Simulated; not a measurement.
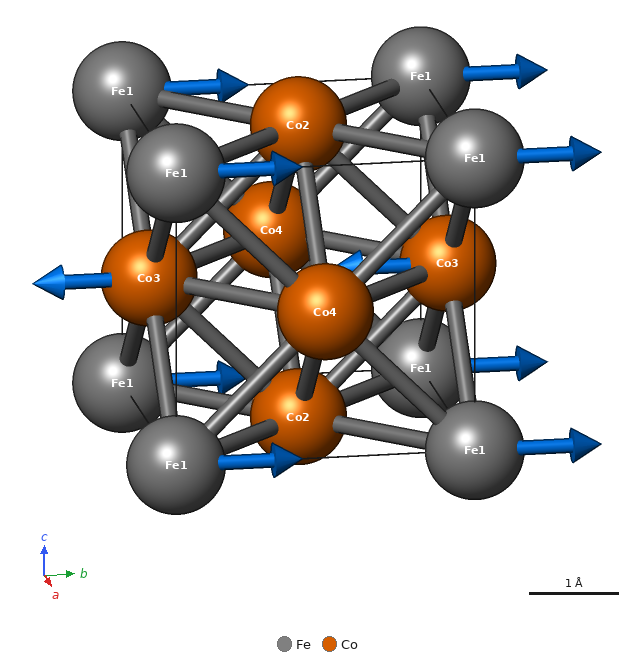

One vibrational mode of solid FeCo₃ at the zone centre. The blue arrows are the displacements of the atoms (eigenvector over the root of the mass), of arbitrary overall length and sign. Style: ball-and-stick. Shown: the cell of the calculation, slightly off an axis.

Method: DFT LDA, scalar-relativistic, plane waves, PAW.

The input:
```yaml
crystal:
  lattice:
    - [3.4205536838, 0.0, 0.0]
    - [0.0, 3.4205536838, 0.0]
    - [0.0, 0.0, 3.4205536838]
  atoms:
    - { symbol: Fe, position: [0.0, 0.0, 0.0], spin: 2.21 }
    - { symbol: Co, position: [0.5, 0.5, 0.0], spin: 1.32 }
    - { symbol: Co, position: [0.5, 0.0, 0.5], spin: 1.32 }
    - { symbol: Co, position: [0.0, 0.5, 0.5], spin: 1.32 }
basis:
  ecutwfc: 420
kpoints:
  mp_grid: { grid: [12, 12, 12] }
hamiltonian:
  xc: lda
scf:
  occupations: { method: gaussian, width: 0.2 }
output:
  eigenvalues: true
  populations: true
magnetization:
  spin_polarized: true
phonons:
  method: dfpt
  eigenvectors: true
```

Launched with:
```bash
dft run input.yaml --threads 2 --pin off --max-ram 6144MiB --backend cpu --events-out ev --progress --plain --runs-dir out
```

The frequencies depend somewhat on the k-mesh and the smearing.

> Give the symmetry, activity and frequency of this mode.

This is the T₁u mode (triply degenerate; one member of the set is drawn) at 218 cm⁻¹, optical level 2 of 3, counted from below, infrared-active by symmetry. All motion is along b; the kinetic energy is shared as Fe 54 %, Co 46 %. In this calculation the crystal has no gap, so free carriers would screen its infrared response.

Cost: the LDA phonon run behind this took 4.8 min (wall time) on 2 threads of virtual AMD Turin (Zen 5), with a peak memory of 3.3 GiB. The host was shared, so the time is rough. The program was a development build.
